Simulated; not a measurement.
The input:

```
crystal:
  lattice:
    - [-3.1144417976, 3.1144417976, 3.1144417976]
    - [3.1144417976, -3.1144417976, 3.1144417976]
    - [3.1144417976, 3.1144417976, -3.1144417976]
  atoms:
    - { symbol: Hg, position: [0.5, 0.5, 0.5] }
    - { symbol: Hg, position: [0.5, 0.0, 0.0] }
    - { symbol: Hg, position: [0.0, 0.0, 0.5] }
    - { symbol: Hg, position: [0.0, 0.5, 0.0] }
    - { symbol: Pt, position: [0.0, 0.0, 0.0] }
basis:
  ecutwfc: 420
kpoints:
  mp_grid: { grid: [8, 8, 8] }
  band_path:
    path:
      - [[0.0, 0.0, 0.0], [0.5, -0.5, 0.5], [0.0, 0.0, 0.5], [0.0, 0.0, 0.0], [0.25, 0.25, 0.25], [0.5, -0.5, 0.5]]
      - [[0.25, 0.25, 0.25], [0.0, 0.0, 0.5]]
    npoints: 14
hamiltonian:
  xc: pbesol
scf:
  occupations: { method: gaussian, width: 0.1 }
  n_extra_bands: 12
output:
  forces: true
  stress: true
  eigenvalues: true
  populations: true
  dos: { projected: true, de: 0.02, nscf_kmesh: { grid: [12, 12, 12] } }
  bader: true
  write_density: true
  write_potential: true
  elf: true
  volumetric_format: npy
```

Command:
```bash
dft run input.yaml --threads 1 --pin off --max-ram 2560MiB --backend cpu --events-out ev --progress --plain --runs-dir out
```

What will the band structure look like? The path is Γ–H–N–Γ–P–H|P–N.

A metal: 3 bands cross the Fermi level along this path. The last band that the electron count would fill rises to 0.12 eV above the Fermi level between N and Γ, leaving holes there, and the next band dips to 0.53 eV below it at H, holding electrons: an overlap of 0.65 eV. At P the nearest levels lie 2.25 eV below and 3.56 eV above the Fermi level.

Spin-orbit coupling is left out, which matters for Hg and Pt.

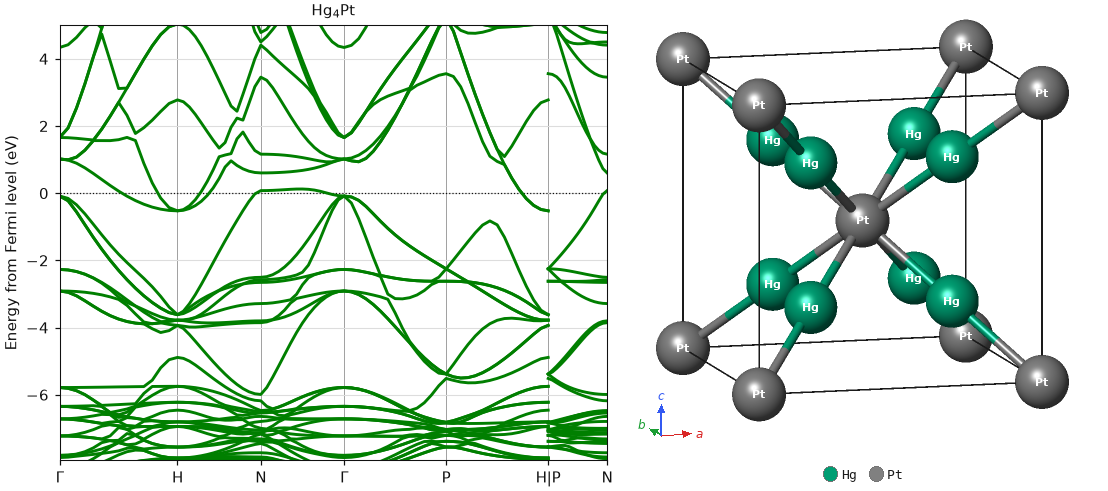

Band structure, beside the structure. Energies are counted from the Fermi level.

Cost: a run of the PBEsol single point behind this (5 atoms in its input) took 67 s of wall time on one thread of Arm Neoverse V2, with a peak memory of 0.58 GiB. The host was shared with other jobs. The program was a development build.
